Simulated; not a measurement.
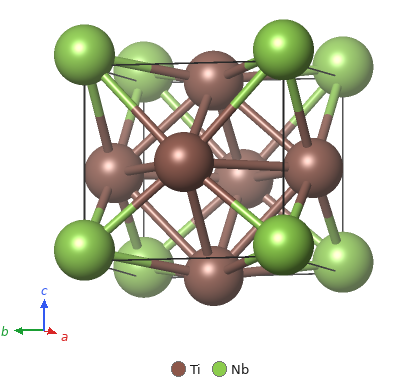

Ball-and-stick representation of a periodic structure, projected from a general direction. Lines trace the edges of the conventional unit cell.

- Formula: Ti3Nb.
- The lattice is primitive tetragonal and the space group P4mm (No. 99).
- One cell contains 3 Ti, 1 Nb, 4 atoms in all.
- Counting contacts within bonding distance, the coordination numbers are Ti 12 and Nb 12.

Provenance: a structure listed in the Materials Project. The cell was then strained or its atoms displaced on purpose. A calculation with the program used it as input.

At this level of theory the cell isn't at rest (stretched, at -13 GPa and force components up to 1.8 eV/Å), so its distances can differ from those at equilibrium, the more so the softer the solid.

Run time: the r2SCAN single point behind this (4 atoms in its input) took 40 s of wall time on one thread (processor not recorded). The program was a development build.
